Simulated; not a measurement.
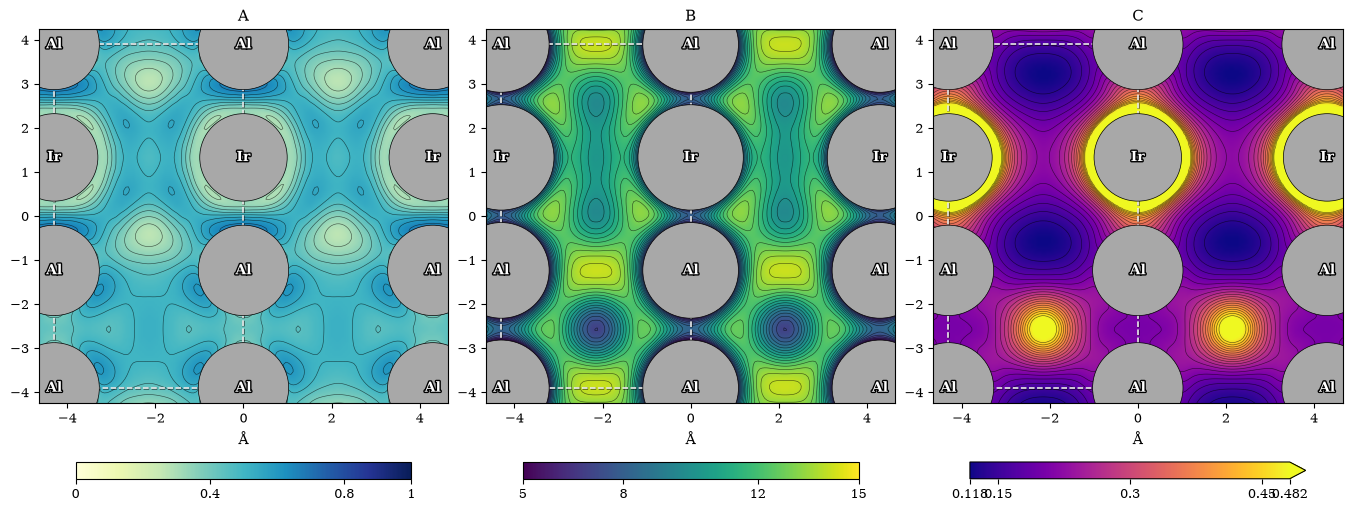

Al$_{3}$Ir: 3 fields on the (100) plane of the conventional cell, with unlabelled colour scales. Grey discs cover the atomic cores.

Space group P6₃/mmc; a structure from a database of computed crystals, not necessarily the ambient phase; computed without spin polarisation.

Theory: DFT PBE, scalar-relativistic, plane waves, PAW.

Match the panels to the quantities (electron localisation function, electrostatic potential energy of an electron and valence pseudo-density).

Panel A: electron localisation function. Panel B: electrostatic potential energy of an electron (low next to the atoms, rising into the space between them). Panel C: valence pseudo-density. From the grid: Al–Al (2.67 Å): ρ is about 0.2 e/Å³ halfway; the ELF is about 0.40 at the midpoint. Al–Ir (2.56 Å): the density is about 0.44 e/Å³ at the midpoint; the ELF is about 0.50 at the midpoint.

Run time: the PBE single point behind this (8 atoms in its input) took 3.9 s of wall time on 4 threads of Intel Xeon Platinum 8559C (Emerald Rapids), with a peak memory of 0.73 GiB. The host was shared, so the time is rough. The program was a development build.
